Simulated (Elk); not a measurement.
Here is a crystal structure:

```
Ba O
1.0
     5.58078    0.00000    0.00000
     0.00000    5.58078    0.00000
     0.00000    0.00000    5.58078
Ba O
4 4
Direct
  0.00000 0.00000 0.00000
  0.00000 0.50000 0.50000
  0.50000 0.00000 0.50000
  0.50000 0.50000 0.00000
  0.50000 0.00000 0.00000
  0.50000 0.50000 0.50000
  0.00000 0.00000 0.50000
  0.00000 0.50000 0.00000
```

### What does this file describe?

The compound is BaO. It is face-centred cubic, space group Fm-3m (No. 225). Prototype: rock salt (NaCl type). Counting shared atoms by their share gives 4 Ba, 4 O, or 8 atoms. The polyhedra are BaO6 octahedra; they share corners and edges. The neighbours of Ba are six O in an octahedral arrangement at 2.79 Å. The coordination shell of O holds six Ba in an octahedral arrangement at 2.79 Å. The bonds build a three-dimensional framework.

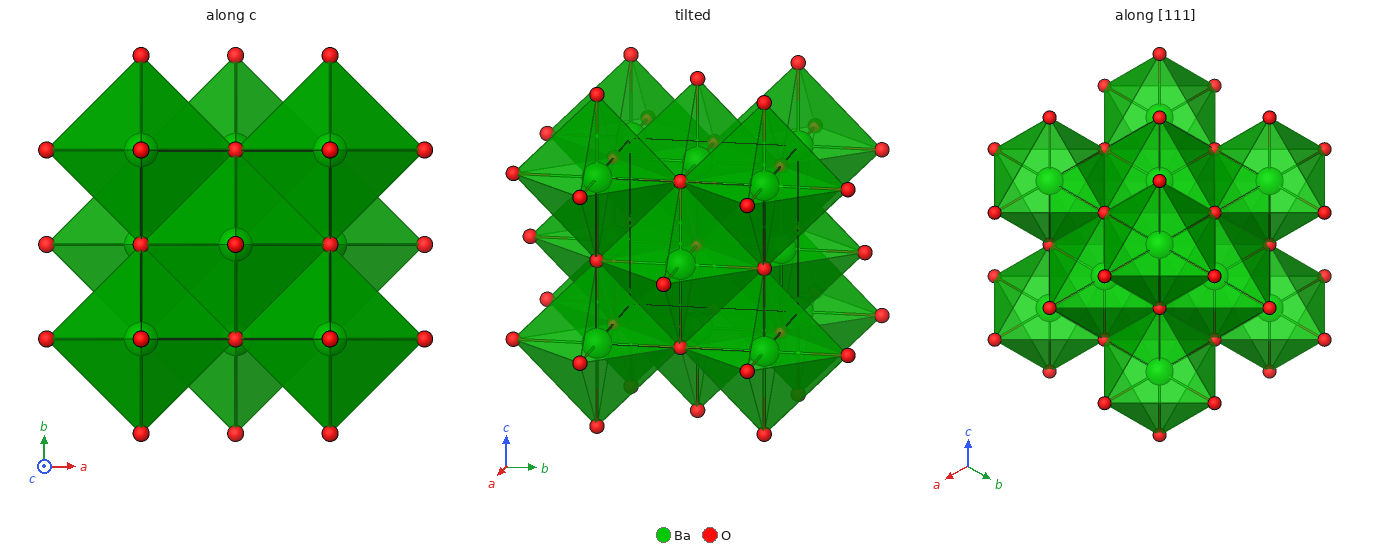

View along the c axis, slightly off an axis and along [111], drawn as a polyhedral model. Thin lines show the conventional unit cell, with boundary atoms drawn in all their periodic places. Some neighbours outside the box are added.

The model was built from a structure listed in the Materials Project. Earlier steps of the study may have refined or changed the cell and positions. A calculation with Elk used it as input.

Cost: the Elk run behind this (2 atoms in its input) took 57 s on one thread (processor not recorded). The command was `OMP_NUM_THREADS=1 elk`.
